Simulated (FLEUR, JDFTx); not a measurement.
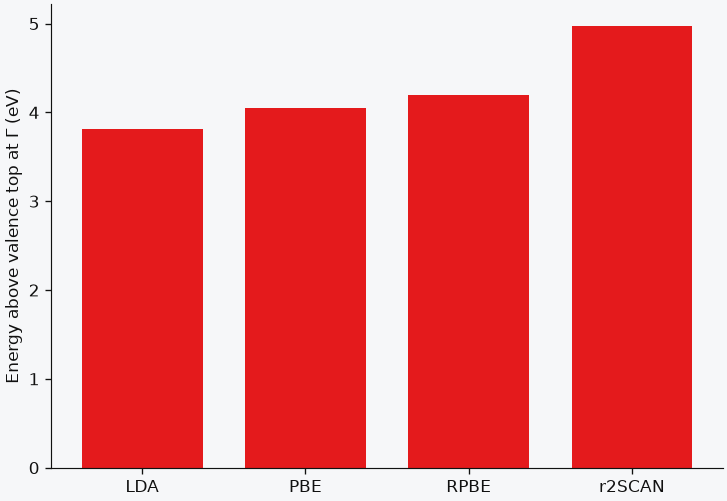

Lowest conduction level at Γ, counted from the valence-band top at Γ, by several methods on one cell of rocksalt MgS, space group Fm-3m (No. 225), 2 atoms in the primitive cell, volume scaled by a factor 0.96; cubic a = 5.133 Å. All runs are without spin-orbit coupling and carry no moments. The smallest gap lies off these points.

> How do the methods rank at Γ?

From low to high: LDA 3.81, PBE 4.05, RPBE 4.20, r2SCAN 4.97 eV.

```
method  program  Γ (eV)
   LDA    FLEUR    3.81
   PBE    FLEUR    4.05
  RPBE    JDFTx    4.20
r2SCAN    FLEUR    4.97
```

Settings. LDA: all-electron, 9×9×9 k mesh, Fermi-Dirac smearing of 0.05 eV (FLEUR MaX-R8.1 (later development tree)). PBE: all-electron, 9×9×9 k mesh, Fermi-Dirac smearing of 0.05 eV (FLEUR). RPBE: PseudoDojo-SR-PBE-0.5-standard, 9×9×9 k mesh, 1143 eV cutoff, Fermi-Dirac smearing of 0.05 eV (JDFTx). r2SCAN: all-electron, 9×9×9 k mesh, Fermi-Dirac smearing of 0.05 eV (FLEUR MaX-R8.1 (later development tree)).

These are four of the 6 methods that were run on this cell. The runs come from different programs, which adds differences of its own. LDA, GGA and most meta-GGA functionals understate gaps. RPBE: the potentials were made for another functional. r2SCAN: the meta-GGA is that of a development version, with a GGA for the radial functions and cores and without core tails. Over all k points computed the smallest gap is 2.78 eV in LDA, 3.00 eV in PBE, 3.18 eV in RPBE and 3.67 eV in r2SCAN, from the valence top at Γ to the conduction bottom at (0, 0.444, 0.444) in reduced coordinates, and a mesh with an odd division can miss a smaller one.

Wall-clock times with 2 atoms in the input: PBE equation of state in FLEUR, 9.3 s; LDA equation of state in FLEUR, 22 s; r2SCAN equation of state in FLEUR, 34 s. They ran on one thread of various Arm Neoverse and Intel Xeon processors. This isn't a like-for-like benchmark. The hosts were shared with other jobs.
